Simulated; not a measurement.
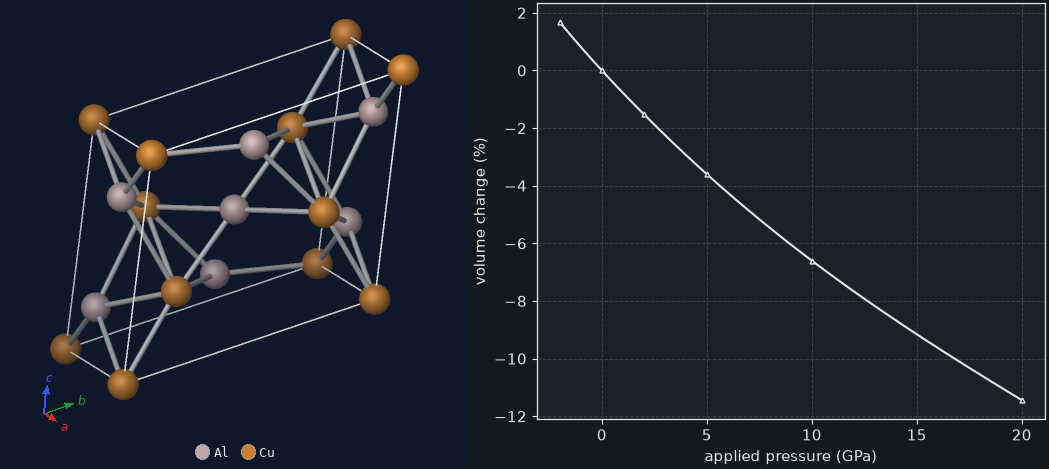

The plot gives the computed volume change against applied pressure for AlCu, space group P-1 (No. 2). The conventional cell is drawn beside the plot.

The given structure:
```yaml
crystal:
  lattice:
    - [4.05900, 0.00630, 0.00280]
    - [2.02120, 5.97500, 0.00310]
    - [2.03010, 2.08890, 5.61440]
  atoms:
    - { symbol: Al, position: [0.50000, 0.50000, 0.50000] }
    - { symbol: Al, position: [0.84490, 0.45950, 0.85070] }
    - { symbol: Al, position: [0.15510, 0.54050, 0.14930] }
    - { symbol: Al, position: [0.62230, 0.99380, 0.76160] }
    - { symbol: Al, position: [0.37770, 0.00620, 0.23840] }
    - { symbol: Cu, position: [0.00000, 0.00000, 0.00000] }
    - { symbol: Cu, position: [0.74160, 0.23920, 0.27720] }
    - { symbol: Cu, position: [0.25840, 0.76080, 0.72280] }
    - { symbol: Cu, position: [0.89070, 0.77270, 0.44640] }
    - { symbol: Cu, position: [0.10930, 0.22730, 0.55360] }
```

Computed with an electronic-structure code: volume, enthalpy and cell of a crystal along a series of hydrostatic pressures at zero temperature, keeping its symmetry; changes are against the given cell; the k mesh follows the cell and the gap; plane waves with PAW datasets, Γ-centred k mesh. Level: PBEsol, no spin polarisation.

- wave cutoff: 420 eV
- occupations: Gaussian
- k mesh at zero pressure: 10×6×6
- smearing width at zero pressure: 0.1 eV

From this curve and the settings, what does the calculation give for the change of a, change of b and change of c at the same points?

The change of a falls from 0.51 % at applied pressure −2 GPa to −3.70 % at 20 GPa. The change of b falls from 0.61 % at applied pressure −2 GPa to −4.32 % at 20 GPa. The change of c falls from 0.48 % at applied pressure −2 GPa to −3.51 % at 20 GPa.

```
applied pressure (GPa)  change of a (%)  change of b (%)  change of c (%)
                    -2             0.51             0.61             0.48
                     0             0.00             0.00             0.00
                     2            -0.48            -0.56            -0.45
                     5            -1.13            -1.34            -1.06
                    10            -2.10            -2.47            -1.97
                    20            -3.70            -4.32            -3.51
```

Cost: 6 timed runs behind this (inputs of 10 atoms) took 2.8 to 5.7 min of wall time each (median 3.1 min), on 2 threads of Arm Neoverse V1 or Arm Neoverse V2. Among them: PBEsol cell relaxation, 5.7 min. Launch command: `dft run input.yaml --threads 2 --pin off --max-ram 5120MiB --backend cpu --events-out ev --progress --plain --runs-dir out`. The hosts were shared, so the times are rough. The program was a development build.
